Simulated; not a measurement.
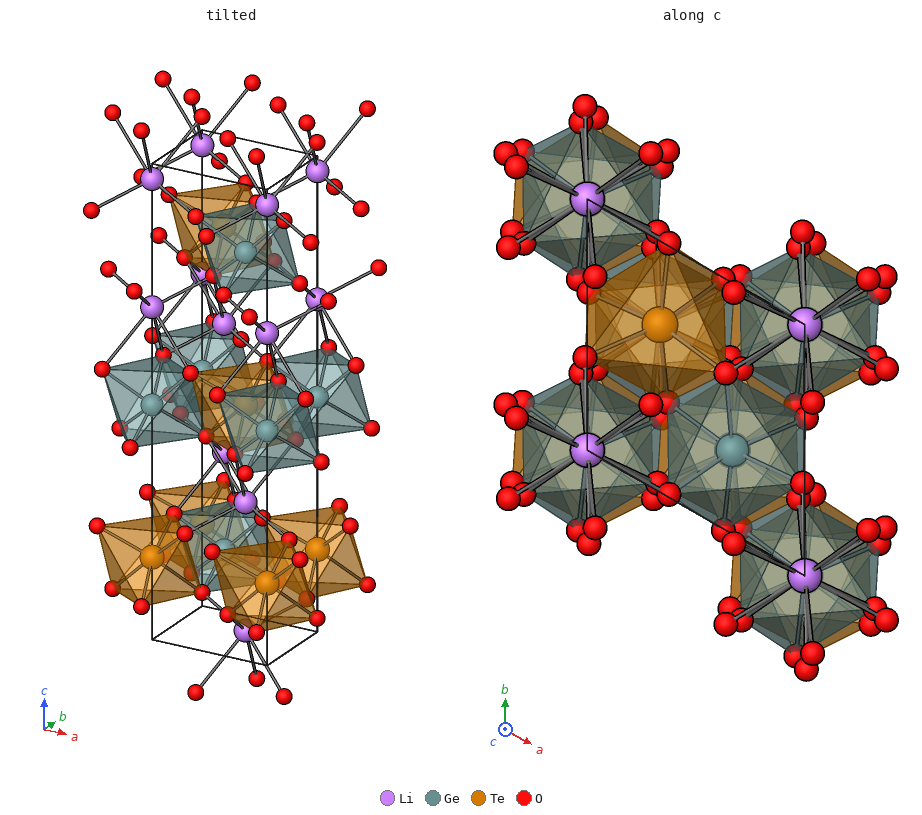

Structure drawing (polyhedral), viewed slightly off an axis and along the c axis. Atoms at the boundary of the conventional unit cell (the box) are drawn once for each face, edge or corner they touch. Some neighbours outside the box are added. Cell: a = 5.07 Å, b = 5.07 Å, c = 14.53 Å, α = 90.00°, β = 90.00°, γ = 120.00°.

Shown is a structure as deposited in the Crystallography Open Database, scaled to 104.2 % of the listed volume, as it stood before any relaxation. A calculation with the program used it as input.

> In words:

Chemical formula Li2GeTeO6. Space group: R3 (No. 146). Lattice: rhombohedral (trigonal R). The cell comprises 3 formula units: 6 Li, 3 Ge, 3 Te, 18 O. Within bonding distance, the neighbour counts come to Li 6, Ge 6, Te 6 and O 4.

Level of theory: DFT, PAW plane waves, r2SCAN. Settings were plane waves up to 500 eV, k-points about 0.25 Å⁻¹ apart, Fermi-Dirac smearing of 0.1 eV, no spin polarisation.

> What is the band gap, if any?

An insulator at this level, with a gap of 3.82 eV on the k-mesh.

> What charge does Bader's analysis assign to each element?

Li +0.92 e; Ge +2.48 e; Te +3.36 e; O -1.28 e.

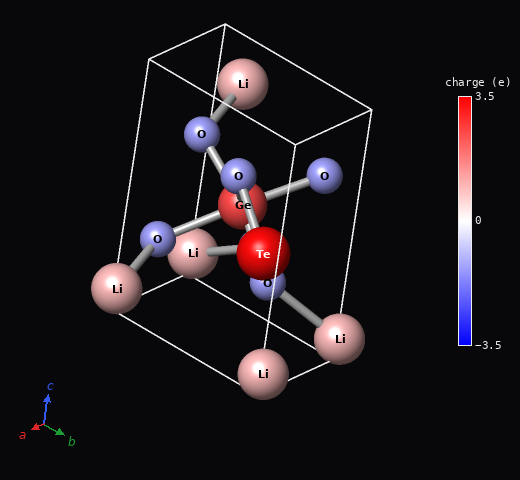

The atoms coloured by those charges. The run's cell of 10 atoms is drawn, so axes and origin can differ from the first picture.

> Is the structure relaxed at this level of theory?

No. The largest force is 0.53 eV/Å, on O. The pressure is -5.7 GPa, so the cell would contract.

Run time: the run behind this (10 atoms in its input) took 2.8 min on one thread (processor not recorded). The program was a development build.
